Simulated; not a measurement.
Given this structure:

```cif
data_structure
_symmetry_space_group_name_H-M 'P -6 m 2'
_symmetry_Int_Tables_number 187
_cell_length_a 3.3852
_cell_length_b 3.3852
_cell_length_c 3.4292
_cell_angle_alpha 90.000
_cell_angle_beta 90.000
_cell_angle_gamma 120.000
_cell_volume 34.03
loop_
_atom_site_label
_atom_site_type_symbol
_atom_site_symmetry_multiplicity
_atom_site_Wyckoff_symbol
_atom_site_fract_x
_atom_site_fract_y
_atom_site_fract_z
_atom_site_occupancy
Hf1 Hf 1 a 0.00000 0.00000 0.00000 1
S1 S 1 d 0.33333 0.66667 0.50000 1
```

Describe what this structure looks like.

It has the composition HfS. Space group P-6m2 (No. 187), lattice primitive hexagonal. This arrangement goes by the name tungsten carbide (WC) type. In the cell are 1 Hf, 1 S, which makes 1 formula unit. The polyhedra are HfS6 trigonal prisms; they share corners, edges and faces. The Hf atoms are each bonded to six S in a trigonal prismatic arrangement at 2.60 Å. The coordination shell of S holds six Hf in a trigonal prismatic arrangement at 2.60 Å. Not all metal-metal contacts are counted. The bonds build a three-dimensional framework.

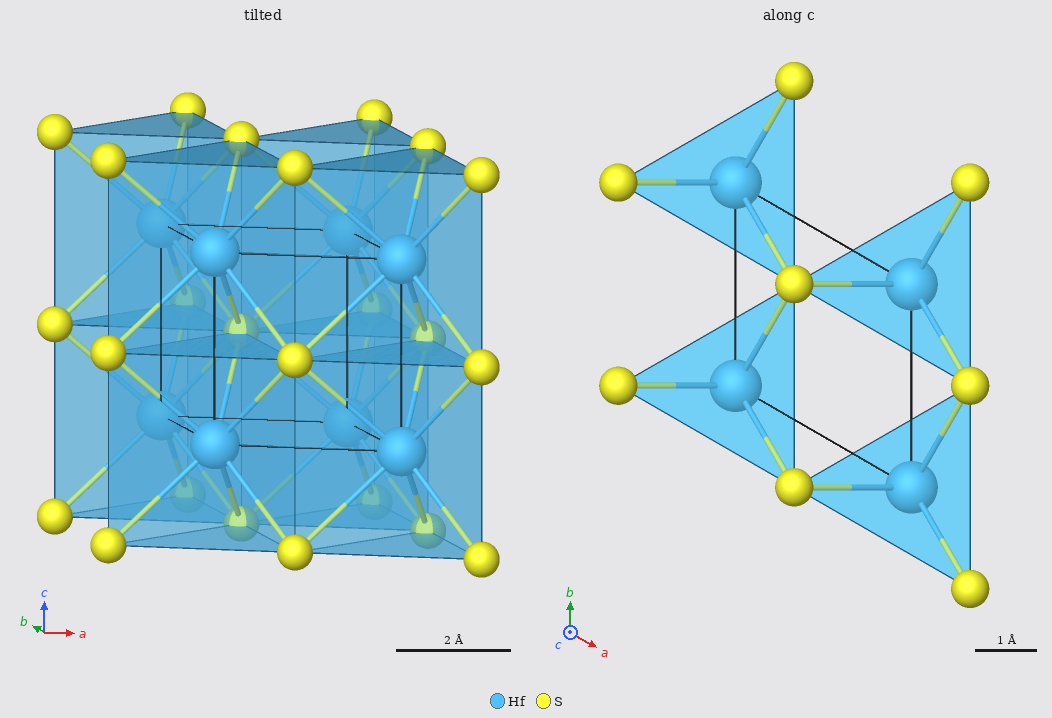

The figure gives a polyhedral picture of the atoms, viewed slightly off an axis and along the c axis. The lines enclose the conventional unit cell; boundary atoms appear with their images. Some neighbours outside the box are added. Colours: hafnium blue, sulfur yellow.

Origin of the cell: a structure listed in the Materials Project. Earlier steps of the study may have refined or changed the cell and positions. The program was used for an electronic-structure calculation on it.

The PBEsol single point behind this (18 atoms in its input) took 7.1 s of wall time on 4 threads of Intel Xeon Platinum 8259CL (Skylake/Cascade Lake). Launch command: `dft run input.yaml --threads 4 --pin off --max-ram 5120MiB --backend cpu --events-out ev --progress --plain --runs-dir out`. The host was shared with other jobs. The program was a development build.
